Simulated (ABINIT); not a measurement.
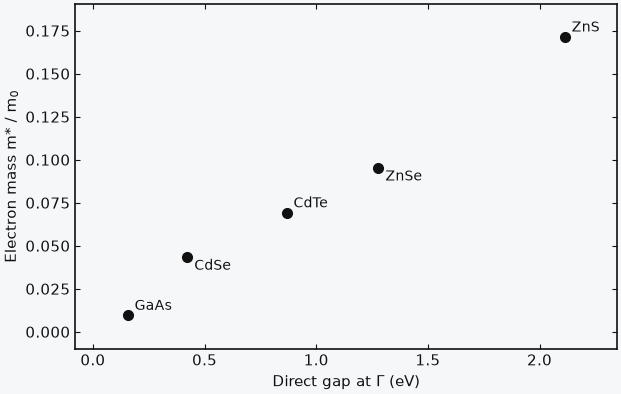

Electron mass at the conduction-band bottom at Γ (harmonic mean of the principal masses, from density-functional perturbation theory in ABINIT) against the direct gap on the same cell, functional and potentials, for zincblende compounds. No spin polarisation, no spin-orbit coupling; potentials: PseudoDojo NC SR PBE v0.4 stringent, PseudoDojo NC SR PBE v0.4.1 standard, PseudoDojo NC SR PBE v0.5 stringent, PseudoDojo NC SR PBEsol v0.4.1 standard and SPMS NC PBE v1.0.

### How does the electron mass follow the gap?

The two-band k·p rule m0/m* = 1 + Ep/Eg turns each pair into an energy Ep: GaAs 16.2, CdSe 9.3, CdTe 11.7, ZnSe 12.2 and ZnS 10.2 eV, with a median of 11.7 eV. Ep varies from compound to compound, so the gap fixes the mass only roughly.

| compound | functional | a (Å) | gap at Γ (eV) | m*/m0 |
| --- | --- | --- | --- | --- |
| GaAs | PBE | 5.747 | 0.156 | 0.0095 |
| CdSe | PBEsol | 6.141 | 0.423 | 0.043 |
| CdTe | PBE | 6.410 | 0.867 | 0.069 |
| ZnSe | PBE | 5.668 | 1.279 | 0.095 |
| ZnS | PBE | 5.404 | 2.113 | 0.171 |

This Ep is only what the two-band rule gives at this level of theory; tabulated Kane energies are larger. An understated gap makes such a mass too light. Spin-orbit coupling is left out, which matters for Te, Se and As. The usual form of CdSe is wurtzite, though both occur.

Timing: 10 timed runs behind this (inputs of 2 atoms) took 23 s to 7.5 min of wall time each (median 84 s), on 1 to 4 threads or MPI ranks of various Arm Neoverse and Intel Xeon processors. Of these: PBEsol single point, 30 s on 4 MPI ranks; PBE single point (4 runs), 23 s to 2.2 min each on one thread. Launch command of the longest: `abinit run.abi > log 2>&1`. Each time covers all that its run computed. The hosts were shared, so the times are rough.
